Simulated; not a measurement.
Take the following structure.

```xyz
6
Lattice="4.5903 0.0000 0.0000 0.0000 4.5903 0.0000 0.0000 0.0000 2.9957" Properties=species:S:1:pos:R:3 pbc="T T T"
Mg    0.0000    0.0000    0.0000
Mg    2.2951    2.2951    1.4978
F     1.3899    1.3899    0.0000
F     0.9052    3.6851    1.4978
F     3.2003    3.2003    0.0000
F     3.6851    0.9052    1.4978
```

Q: Describe what this structure looks like.

A: The formula is MgF₂. Space group P4_2/mnm (No. 136), lattice primitive tetragonal. Prototype: rutile. The cell has 6 atoms, namely 2 Mg, 4 F. The coordination shell of Mg holds six F in a distorted octahedral arrangement at 1.97 Å. Each F has three Mg at 1.97 Å. The bonds build a three-dimensional framework.

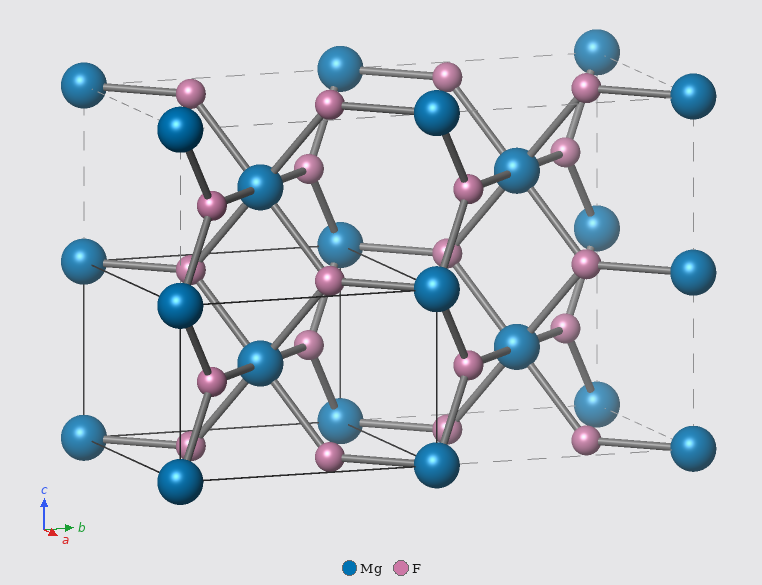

Ball-and-stick representation of a periodic structure, projected slightly off an axis. The solid frame is a single conventional unit cell within a 1×2×2 block. Colours: magnesium blue, fluorine pink.

The model was built from a structure as deposited in the Crystallography Open Database. The cell was then strained or its atoms displaced on purpose. A calculation with the program used it as input.

At this level of theory the cell isn't at rest (compressed, at 9 GPa), so its distances can differ from those at equilibrium, the more so the softer the solid.

Timing: the run behind this (6 atoms in its input) needed 10 s on 2 threads of Intel Xeon Platinum 8375C (Ice Lake), with a peak memory of 0.63 GiB. Command: `dft run input.yaml --threads 2 --pin off --max-ram 6144MiB --backend cpu --events-out ev --progress --plain --runs-dir out`. The host was shared, and the program was a development build.
